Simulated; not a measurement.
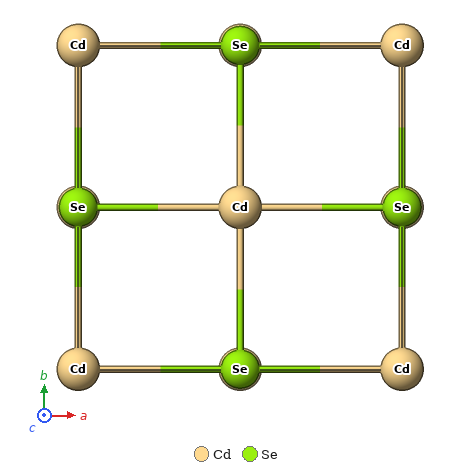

This ball-and-stick model is shown along the c axis. Thin lines show the conventional unit cell, with boundary atoms drawn in all their periodic places.

Cell dimensions are a = 5.786 Å, b = 5.786 Å, c = 5.786 Å, α = 90.00°, β = 90.00°, γ = 90.00°.

The composition is CdSe.

> What lattice type does the structure have?

Face-centred cubic.

> How is Se coordinated?

Each Se has six Cd in an octahedral arrangement at about 2.9 Å.

> Does the bonding give isolated units, chains, sheets or a framework?

The bonds build a three-dimensional framework.

Provenance: a structure listed in the Materials Project. The cell was then strained or its atoms displaced on purpose. A calculation with the program used it as input.

At this level of theory the cell isn't at rest (stretched, at -5 GPa), so its distances can differ from those at equilibrium, the more so the softer the solid.

Run time: the run behind this (2 atoms in its input) took 3.4 s on one thread (processor not recorded). The program was a development build.
